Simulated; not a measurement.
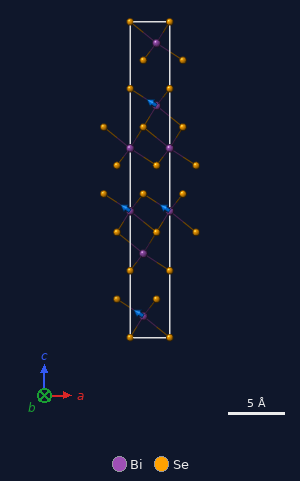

A scan of solid Bi₂Se₃ (R-3m): Bi1 (one in each cell of 5 atoms) is moved towards the nearest copy of atom 5 (Se) at 2.851 Å, all else fixed. The picture shows the reference cell. The blue arrows give the direction of positive displacement. Style: ball-and-stick. Shown: the conventional cell (3 times the calculation's cell), along the b axis. Lengths and directions refer to the drawn axes.

Theory: DFT PBEsol, scalar-relativistic, plane waves, PAW. Set-up: plane-wave cutoff 420 eV; k-point mesh 12 × 12 × 12; occupations gaussian; smearing width 0.03 eV; no spin polarisation. Energies (free energies at the smearing named) are counted from the cell as listed in its source, which wasn't relaxed.

Input
```yaml
crystal:
  lattice:
    - [2.0714992968, 1.1959806766, 9.54533]
    - [-2.0714992968, 1.1959806766, 9.54533]
    - [0.0, -2.3919613533, 9.54533]
  atoms:
    - { symbol: Bi, position: [0.4008, 0.4008, 0.4008] }
    - { symbol: Bi, position: [0.5992, 0.5992, 0.5992] }
    - { symbol: Se, position: [0.0, 0.0, 0.0] }
    - { symbol: Se, position: [0.2117, 0.2117, 0.2117] }
    - { symbol: Se, position: [0.7883, 0.7883, 0.7883] }
basis:
  ecutwfc: 420
kpoints:
  mp_grid: { grid: [12, 12, 12] }
hamiltonian:
  xc: pbesol
scf:
  occupations: { method: gaussian, width: 0.03 }
output:
  forces: true
  stress: true
  eigenvalues: true
```

Command:
```bash
dft run input.yaml --threads 2 --pin off --max-ram 5120MiB --backend cpu --events-out ev --progress --plain --runs-dir out
```

Predict the energy profile (the displacement: −0.60, −0.48, −0.36, −0.24, −0.12, 0.00, 0.24, 0.36, 0.48, 0.60 Å).

```tsv
displacement (Å)	energy change (meV/cell)
−0.60	871
−0.48	495
−0.36	254
−0.24	103
−0.12	21
0.00	0
0.24	175
0.36	424
0.48	847
0.60	1534
```

The lowest computed point lies at the displacement 0.00 Å (0 meV/cell). At the ends of the scan the energy is 871 meV/cell (−0.60 Å) and 1534 meV/cell (0.60 Å). A fit over the points gives a curvature at zero of about 4.8 eV/Å². The well is lopsided: at ±0.60 Å the energy is 1.8 times higher on the positive side. At the highest point the shortest interatomic distance is 2.25 Å, against 2.85 Å in the reference. The distortion takes the space group from R-3m to Cm.

As a plot:

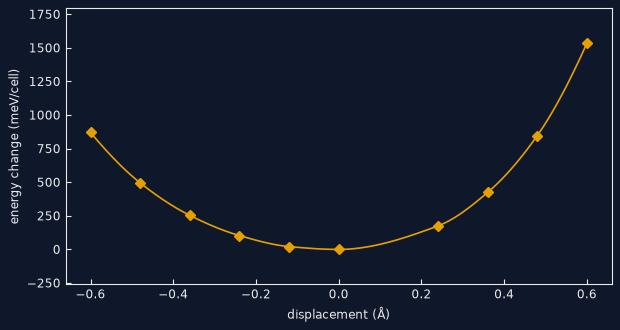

Limits of the set-up: without a dispersion correction the spacing of layers or molecules that only dispersion holds together is unreliable.

Cost: 10 of the runs behind this (PBEsol single point; inputs of 5 atoms) took 37 s to 2.3 min of wall time each (median 2.1 min), on 2 threads of Intel Xeon Platinum 8488C (Sapphire Rapids). The hosts were shared, and the program was a development build.
